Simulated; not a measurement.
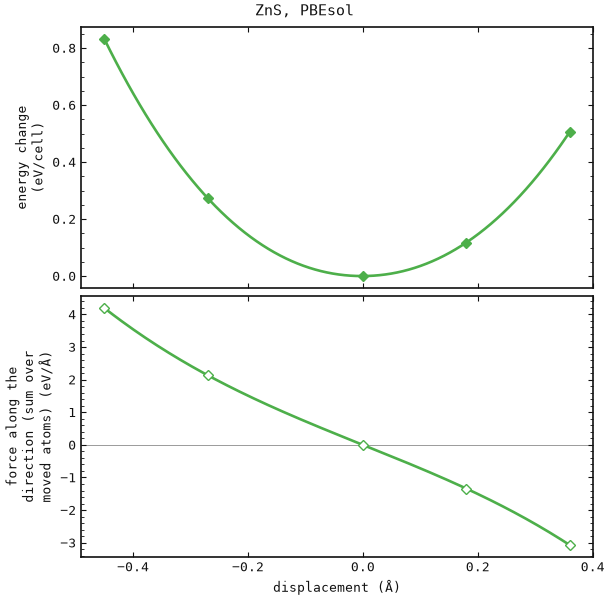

The plot gives the computed energy change and force along the direction (sum over moved atoms) against displacement for ZnS, space group F-43m (No. 216).

The given structure:
```
CELL_PARAMETERS angstrom
5.35652 0.00000 0.00000
0.00000 -5.35652 0.00000
0.00000 0.00000 -5.35652
ATOMIC_POSITIONS crystal
Zn 0.00000 0.00000 0.00000
Zn 0.50000 0.50000 0.00000
Zn 0.50000 0.00000 0.50000
Zn 0.00000 0.50000 0.50000
S 0.75000 0.75000 0.75000
S 0.25000 0.25000 0.75000
S 0.25000 0.75000 0.25000
S 0.75000 0.25000 0.25000
```

Calculation: one atom of a crystal moved along a line, all else fixed, by plane-wave density functional theory with PAW datasets, free energies less that of the undisturbed cell; scalar-relativistic. Level: PBEsol, no spin polarisation.

- wave cutoff: 420 eV
- k mesh: 6×6×6
- occupations: Gaussian
- smearing width: 0.05 eV
- k shift: (0, 0, 0) (mesh steps)
- start: relaxed
- moved atom: 1
- direction: (−0.7071, 0.7071, 0) (Cartesian unit vector)

### Is the given structure stable along this path?

Yes: the energy rises on both sides of the starting structure, which is therefore a minimum along this path.

### What does the force along the direction (sum over moved atoms) do across the range?

It falls from 4.19 eV/Å at displacement −0.45 Å to −3.07 eV/Å at 0.36 Å, and changes sign near 0.00 Å.

Timing: 5 of the runs behind this (PBEsol single point; inputs of 8 atoms) needed 11 to 45 s of wall time each (median 44 s), on one thread of Arm Neoverse V2. Launch command: `dft run input.yaml --threads 1 --pin off --max-ram 2560MiB --backend cpu --events-out ev --progress --plain --runs-dir out`. The hosts were shared, so the times are rough. The program was a development build.
